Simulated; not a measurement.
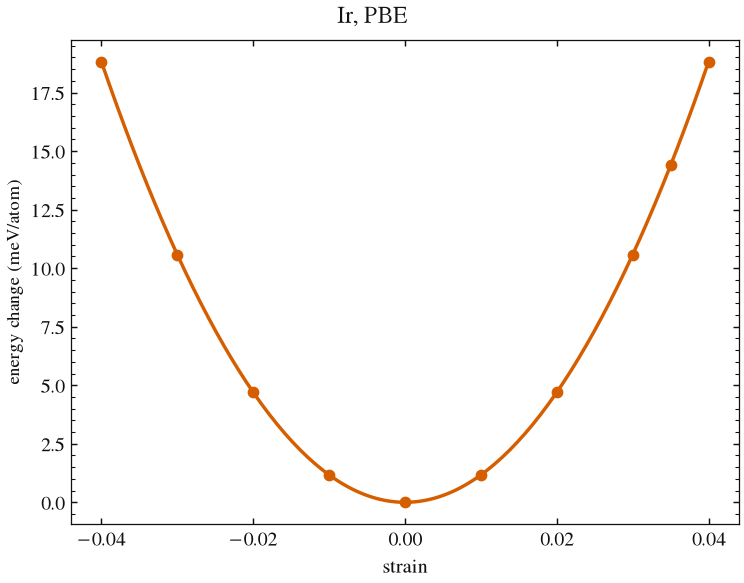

The picture above shows the energy change against strain for Ir, space group Fm-3m (No. 225).

The given structure:
```
CELL_PARAMETERS angstrom
0.00000 1.93533 1.93533
1.93533 0.00000 1.93533
1.93533 1.93533 0.00000
ATOMIC_POSITIONS crystal
Ir 0.00000 0.00000 0.00000
```

Calculation: homogeneous strain of a crystal along one Voigt pattern with engineering shear, fractional coordinates fixed, by plane-wave density functional theory with PAW datasets, free energies less that of the undisturbed cell, pressure positive in compression; scalar-relativistic. Level: PBE, no spin polarisation.

| setting | value |
| --- | --- |
| wave cutoff | 420 eV |
| k mesh | 26×26×26 |
| occupations | Gaussian |
| smearing width | 0.15 eV |
| k shift | (0, 0, 0) (mesh steps) |
| start | relaxed |
| strain pattern | (0, 0, 0, 0, 0, 1) (xx yy zz yz xz xy with engineering shear) |

The points at strain −0.03, −0.01, 0.02 and 0.04 follow from computed ones by symmetry.

From this curve and the settings, what does the calculation give for the tensile stress summed over the strain pattern and pressure at the same points?

The tensile stress summed over the strain pattern rises from −10.4 GPa at strain −0.040 to 10.4 GPa at 0.040, and changes sign near 0.000. The pressure goes from 0.780 GPa at strain −0.040 to 0.780 GPa at 0.040, not monotonically, with a low of 0.020 GPa at 0.000.

| strain | tensile stress summed over the strain pattern (GPa) | pressure (GPa) |
| --- | --- | --- |
| −0.040 | −10.4 | 0.780 |
| −0.030 | −7.8 | 0.447 |
| −0.020 | −5.2 | 0.210 |
| −0.010 | −2.6 | 0.068 |
| 0.000 | 0.0 | 0.020 |
| 0.010 | 2.6 | 0.068 |
| 0.020 | 5.2 | 0.210 |
| 0.030 | 7.8 | 0.447 |
| 0.035 | 9.1 | 0.601 |
| 0.040 | 10.4 | 0.780 |

Time and hardware: 6 of the runs behind this (PBE single point) took 6.5 to 26 s of wall time each (median 24 s), on one thread of Intel Xeon Platinum 8259CL (Skylake/Cascade Lake). Launch command: `dft run input.yaml --threads 1 --pin off --max-ram 2560MiB --backend cpu --events-out ev --progress --plain --runs-dir out`. The hosts were shared, and the program was a development build.
